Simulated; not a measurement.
# What a change does: single-point calculation on KF

System: KF (2 atoms in the cell).
Method of run 1: DFT PBEsol, scalar-relativistic, plane waves, PAW, no spin polarisation.

The structure derives from a Materials Project entry. Text and figures count atoms from 1; the logs count them from 0 in places.

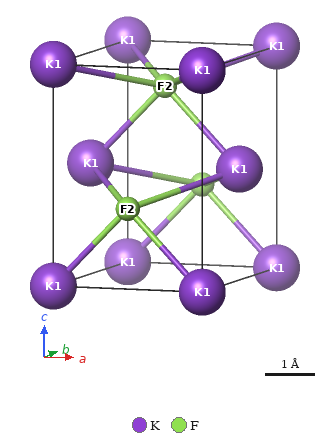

Fig. 1: The input geometry (ball-and-stick view of the cell 2 times as large as that of the calculation, set on its symmetry axes, seen slightly off an axis; atoms are numbered from 1 in the order of the input).

**Input file, run 1**
```yaml
crystal:
  lattice:
    - [3.258955, 0.0, 0.0]
    - [0.0, 3.258955, 0.0]
    - [0.0, 0.0, 3.258955]
  atoms:
    - { symbol: K, position: [0.0, 0.0, 0.0] }
    - { symbol: F, position: [0.361918928, 0.5, 0.361918928] }
basis:
  ecutwfc: 420
kpoints:
  mp_grid: { grid: [8, 8, 8] }
hamiltonian:
  xc: pbesol
scf:
  occupations: { method: gaussian, width: 0.05 }
output:
  forces: true
  stress: true
  eigenvalues: true
```

Hardware: 1 thread of an Arm (aarch64) CPU, shared host.

**Output, shortened to warnings, some set-up lines, iterations and results (run 1)**
```
Basis set: ecut = 420 eV, 691 PW (Γ), exchange–correlation on 48×48×48 points (8 copies of the dense FFT grid, shifted against one another)
Symmetry: 4 space group operations
k-points: 105 of 512 (time reversal used)
Initial density: superposition of atomic densities (neutral atoms: chi_scale 0, normalization atom), corrected by the library's trained network
[...]
SCF iter   1: F=—  HF=-2318.710157 eV  |F-HF|=—  |Δ(HF+E_count)|=         —  Δρ=1.12e-2  dr2=2.96e-2  ethr=1.77e-3  ⟨swp⟩=5.9  Hψ=8298  notcnv=0
SCF iter   2: F=—  HF=-2318.702382 eV  |F-HF|=—  |Δ(HF+E_count)|=   7.78e-3  Δρ=6.22e-3  dr2=7.63e-3  ethr=1.85e-4  ⟨swp⟩=2.0  Hψ=3250  notcnv=0
SCF iter   3: F=—  HF=-2318.700254 eV  |F-HF|=—  |Δ(HF+E_count)|=   2.13e-3  Δρ=1.02e-3  dr2=2.42e-4  ethr=4.77e-5  ⟨swp⟩=2.0  Hψ=2380  notcnv=0
SCF iter   4: F=—  HF=-2318.700276 eV  |F-HF|=—  |Δ(HF+E_count)|=   2.19e-5  Δρ=4.45e-4  dr2=4.63e-5  ethr=1.51e-6  ⟨swp⟩=2.0  Hψ=1891  notcnv=0
SCF iter   5: F=—  HF=-2318.700235 eV  |F-HF|=—  |Δ(HF+E_count)|=   4.15e-5  Δρ=1.33e-4  dr2=3.67e-6  ethr=2.89e-7  ⟨swp⟩=2.7  Hψ=1996  notcnv=0
SCF iter   6: F=—  HF=-2318.700234 eV  |F-HF|=—  |Δ(HF+E_count)|=   7.27e-8  Δρ=2.44e-5  dr2=1.62e-7  ethr=2.30e-8  ⟨swp⟩=2.0  Hψ=1907  notcnv=0
SCF iter   7: F=-2318.700234 eV  HF=-2318.700234 eV  |F-HF|=1.31e-9  |Δ(HF+E_count)|=   1.14e-8  Δρ=2.15e-6  dr2=8.13e-10  ethr=6.25e-10  ⟨swp⟩=4.1  Hψ=3720  notcnv=0
SCF 1 converged in 7 iterations: F = -2318.700234 eV  dr2 = 8.13e-10
SCF converged after 7 iterations
Free energy (F): -2318.700234 eV
Harris-Foulkes:  -2318.700234 eV  (|F-HF|=1.31e-9)
Internal energy: -2318.700234 eV  (E = F + TS)
E sigma→0 (E₀):  -2318.700234 eV
Fermi energy:    5.448779 eV
--- Per-component energies (eV) ---
  E_band       = -113.545286
  E_kinetic    = 462.445849
  E_local      = -1067.495878  (includes V_loc(G=0)·N_el)
  E_nonlocal   = 87.450839
  E_hartree    = 383.137498
  E_xc         = -213.601238
  E_vxc        = -267.061294  (∫ρ·V_xc dr)
  E_paw        = -955.422564  (= ΣΔE_a)
  E_vpaw       = -95.162470  (= ΣTr[D̂ρ^β])
  E_aug_tail   = 0.002034  (compensation charges beyond the density's cutoff)
  E_ewald      = -1015.367102
  E_core_change = 0.150328  (= ΣΔE_core)
  E_smearing   = -0.000000  (= −TS)
  E_closure    = -0.000000  (closes the sum)
  Σ components = -2318.700234   (vs F -2318.700234, Δ=0.00e0)
--- Forces (eV/Å), atoms counted from 1 ---
  atom   1  K     -0.75419714     0.00000000    -0.75419714
  atom   2  F      0.75418576     0.00000000     0.75418576
  max |Σ_I F_I| component: 1.14e-5 eV/Å
--- Stress (GPa, compression-positive) ---
        2.851880       0.000000       4.458396
        0.000000       5.263950       0.000000
        4.458396       0.000000       2.851880
  P = ⅓ Tr σ = 3.6559 GPa (36.559 kbar)
```

Run 2 used a changed input.

**The two runs side by side**

| quantity | run 1 | run 2 |
| --- | --- | --- |
| outcome | converged | converged |
| free energy per atom (eV) | −1159.3501 | −1159.4439 |
| gap on the mesh (eV) | 6.18 | 6.16 |
| pressure (GPa) | 3.66 | −1.15 |
| largest force (eV/Å) | 1.067 | 0.253 |
| SCF iterations | 7 | 6 |
| irreducible k-points | 105 | 105 |
| plane waves at Γ | 691 | 691 |
| wall time (shared host) | 3.8 s | 3.9 s |

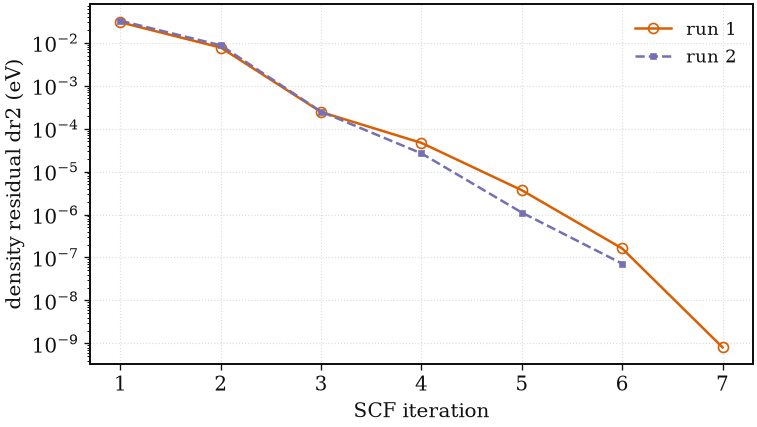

Fig. 2: Convergence of the two runs: density residual dr2 against the SCF iteration. Run 1 takes 7 iterations in all, and run 2 takes 6.

What was changed in the input?

The change (lines with − go, lines with + come):
```diff
-    - { symbol: F, position: [0.361918928, 0.5, 0.361918928] }
+    - { symbol: F, position: [0.430959464, 0.5, 0.430959464] }
```

With the same functional and potentials, run 2 lies 93.8 meV per atom lower. The pressure goes from 3.66 to −1.15 GPa. The largest force goes from 1.067 to 0.253 eV/Å. The SCF takes 6 iterations against 7.

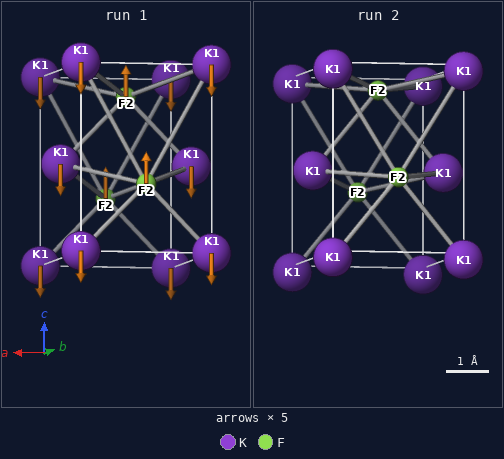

Fig. 3: The two input geometries at one scale (ball-and-stick view of the cell 2 times as large as that of the calculation, set on its symmetry axes, seen at an oblique angle). The orange arrows on the first give the shifts of the atoms relative to the cell, magnified 5 times. The largest moves, 0.16 Å, are those of K1 and F2. Largest moves by element: F 0.16 Å, K 0.16 Å. The cell stays as it was. Among the contacts that change: K1–F2 3.362 → 3.088 Å.

**Output, shortened to warnings, some set-up lines, iterations and results (run 2)**
```
Basis set: ecut = 420 eV, 691 PW (Γ), exchange–correlation on 48×48×48 points (8 copies of the dense FFT grid, shifted against one another)
Symmetry: 4 space group operations
k-points: 105 of 512 (time reversal used)
Initial density: superposition of atomic densities (neutral atoms: chi_scale 0, normalization atom), corrected by the library's trained network
[...]
SCF iter   1: F=—  HF=-2318.898527 eV  |F-HF|=—  |Δ(HF+E_count)|=         —  Δρ=1.16e-2  dr2=3.23e-2  ethr=1.77e-3  ⟨swp⟩=5.9  Hψ=8252  notcnv=0
SCF iter   2: F=—  HF=-2318.890359 eV  |F-HF|=—  |Δ(HF+E_count)|=   8.17e-3  Δρ=6.58e-3  dr2=8.64e-3  ethr=2.02e-4  ⟨swp⟩=2.0  Hψ=3250  notcnv=0
SCF iter   3: F=—  HF=-2318.887927 eV  |F-HF|=—  |Δ(HF+E_count)|=   2.43e-3  Δρ=9.82e-4  dr2=2.47e-4  ethr=5.40e-5  ⟨swp⟩=2.0  Hψ=2338  notcnv=0
SCF iter   4: F=—  HF=-2318.887924 eV  |F-HF|=—  |Δ(HF+E_count)|=   2.47e-6  Δρ=3.75e-4  dr2=2.64e-5  ethr=1.54e-6  ⟨swp⟩=2.0  Hψ=1899  notcnv=0
SCF iter   5: F=—  HF=-2318.887890 eV  |F-HF|=—  |Δ(HF+E_count)|=   3.43e-5  Δρ=9.09e-5  dr2=1.11e-6  ethr=1.65e-7  ⟨swp⟩=2.2  Hψ=1870  notcnv=0
SCF iter   6: F=-2318.887891 eV  HF=-2318.887891 eV  |F-HF|=7.79e-9  |Δ(HF+E_count)|=   6.01e-7  Δρ=1.63e-5  dr2=7.18e-8  ethr=6.25e-10  ⟨swp⟩=5.5  Hψ=6290  notcnv=0
SCF 1 converged in 6 iterations: F = -2318.887891 eV  dr2 = 7.18e-8
SCF converged after 6 iterations
Free energy (F): -2318.887891 eV
Harris-Foulkes:  -2318.887891 eV  (|F-HF|=7.79e-9)
Internal energy: -2318.887891 eV  (E = F + TS)
E sigma→0 (E₀):  -2318.887891 eV
Fermi energy:    5.557124 eV
--- Per-component energies (eV) ---
  E_band       = -114.095066
  E_kinetic    = 460.742209
  E_local      = -1031.520153  (includes V_loc(G=0)·N_el)
  E_nonlocal   = 87.186825
  E_hartree    = 365.401068
  E_xc         = -213.168816
  E_vxc        = -266.470931  (∫ρ·V_xc dr)
  E_paw        = -955.169848  (= ΣΔE_a)
  E_vpaw       = -94.845453  (= ΣTr[D̂ρ^β])
  E_aug_tail   = 0.002028  (compensation charges beyond the density's cutoff)
  E_ewald      = -1032.511531
  E_core_change = 0.150328  (= ΣΔE_core)
  E_smearing   = -0.000000  (= −TS)
  E_closure    = -0.000000  (closes the sum)
  Σ components = -2318.887891   (vs F -2318.887891, Δ=0.00e0)
--- Forces (eV/Å), atoms counted from 1 ---
  atom   1  K     -0.17925037     0.00000000    -0.17925037
  atom   2  F      0.17912830     0.00000000     0.17912830
  max |Σ_I F_I| component: 1.22e-4 eV/Å
--- Stress (GPa, compression-positive) ---
       -1.168227       0.000000       1.101480
        0.000000      -1.106539       0.000000
        1.101480       0.000000      -1.168227
  P = ⅓ Tr σ = -1.1477 GPa (-11.477 kbar)
```
